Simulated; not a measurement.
Consider Hf6Si6SO23 (cell with a defect).

```xyz
36
Lattice="0.0000 -6.5820 0.0000 -6.5820 0.0000 0.0000 3.2910 3.2910 -8.9492" Properties=species:S:1:pos:R:3 pbc="T T T"
Hf    0.0000   -0.0251   -6.0617
Hf   -3.2910   -3.2393   -8.8889
Hf   -3.2910   -3.3273   -2.9883
Hf   -3.2910    0.0072   -1.4849
Hf    0.0000   -3.5005   -4.5781
Hf   -3.2910    0.0238   -7.4717
Si    0.0000   -3.2874   -1.5005
Si   -3.2910   -0.0171   -4.5003
Si    0.0000   -3.3147   -7.4881
Si   -3.2910   -3.2861   -0.0330
Si    0.0000    0.2856   -2.7803
Si   -3.2910   -3.3126   -5.9668
S     0.0000   -1.3063   -3.9448
O    -3.2910    2.0828   -7.0807
O    -3.2910   -4.5196   -1.0759
O    -5.3448   -3.4469   -2.5485
O    -2.0806    0.0273   -5.6001
O     1.2190   -3.3359   -8.5385
O    -1.2372   -3.4469   -2.5485
O    -4.5014    0.0273   -5.6001
O    -1.2190   -3.3359   -8.5385
O    -3.2910   -2.0733   -1.1179
O     0.0000    1.2011   -4.0967
O    -3.2910   -2.0670   -7.0167
O    -1.2376    0.2593   -1.7728
O    -4.5078   -3.3617   -4.8992
O    -1.2190    0.0086   -7.9025
O     0.0000   -2.0071   -0.4888
O    -3.2910    1.1839   -3.3972
O     0.0000   -2.1008   -6.4293
O     0.0000   -4.4428   -0.3307
O    -3.2910   -1.2352   -3.4082
O     0.0000    2.0292   -6.4326
O     1.2190    0.0086   -7.9025
O    -5.3444    0.2593   -1.7728
O    -2.0742   -3.3617   -4.8992
```

All numbers below come from DFT PBEsol, scalar-relativistic, plane waves, PAW.

Predict the valence pseudo-density and electron localisation function between the atoms.

Answer. Si–O (1.63 Å): the density is about 1.2 e/Å³ at the midpoint; the ELF peaks at about 0.85 between the atoms; a polar covalent bond.

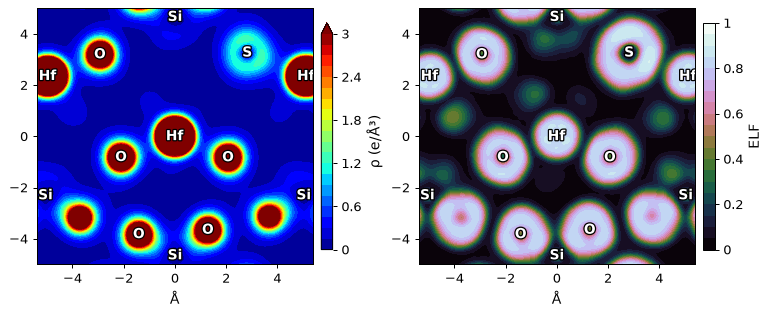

Computed valence pseudo-density and electron localisation function on the (110) plane of the calculation cell, in this order. Atoms just off the plane (O, 0.3 Å away) can leave unmarked features too.

Timing: the PBEsol relaxation behind this (36 atoms in its input) took 51 s (wall time) on 8 threads of Arm Neoverse V1, with a peak memory of 2.2 GiB. The command was `dft run input.yaml --threads 8 --pin off --max-ram 16384MiB --backend cpu --events-out ev --progress --plain --runs-dir out`. The host was shared, so the time is rough. The program was a development build.
